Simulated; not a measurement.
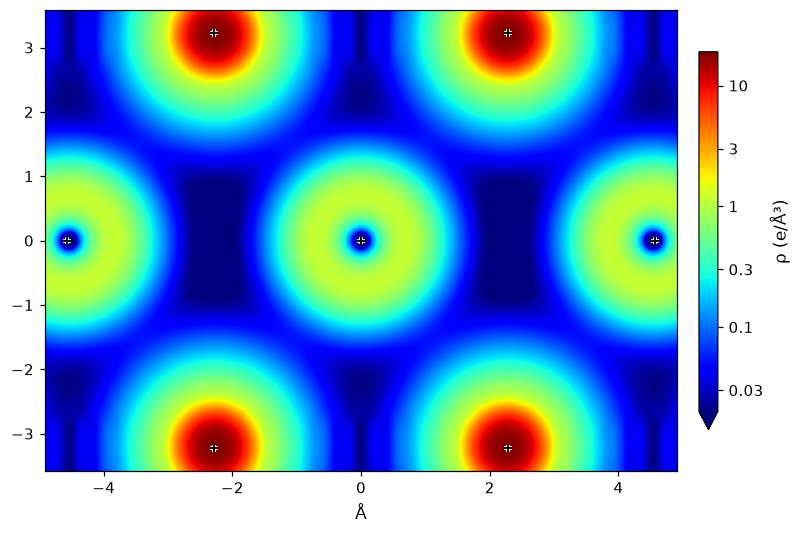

The valence electron density on a plane through atoms (crosses mark nuclei in the plane).

The calculation used Kohn-Sham DFT of a periodic cell, r2SCAN50, built-in PAW.

Candidates:
A. Hf, a = 3.20 Å, b = 3.20 Å, c = 5.06 Å, α = 90.00°, β = 90.00°, γ = 120.00°. Space group P6₃/mmc; computed pressure about 2 GPa in this cell.
B. Ru, a = 2.71 Å, b = 2.71 Å, c = 4.28 Å, α = 90.00°, β = 90.00°, γ = 120.00°. Space group P6₃/mmc; computed pressure about −24 GPa in this cell.
C. CsI, a = 4.57 Å, b = 4.57 Å, c = 4.57 Å, α = 90.00°, β = 90.00°, γ = 90.00°. Space group Pm-3m.

Which system is this?

Answer. Candidate C: CsI on the (11̄0) plane of the conventional cell, which holds Cs and I. Cs–I (3.95 Å): the density is about 0.06 e/Å³ at the midpoint.

Time and hardware: 3 timed runs behind this (inputs of 2 atoms) took 56 s to 4 min of wall time each, on 2 threads of Intel Xeon at 2.5 GHz (Skylake/Cascade Lake). The hosts were shared with other jobs. The program was a development build.
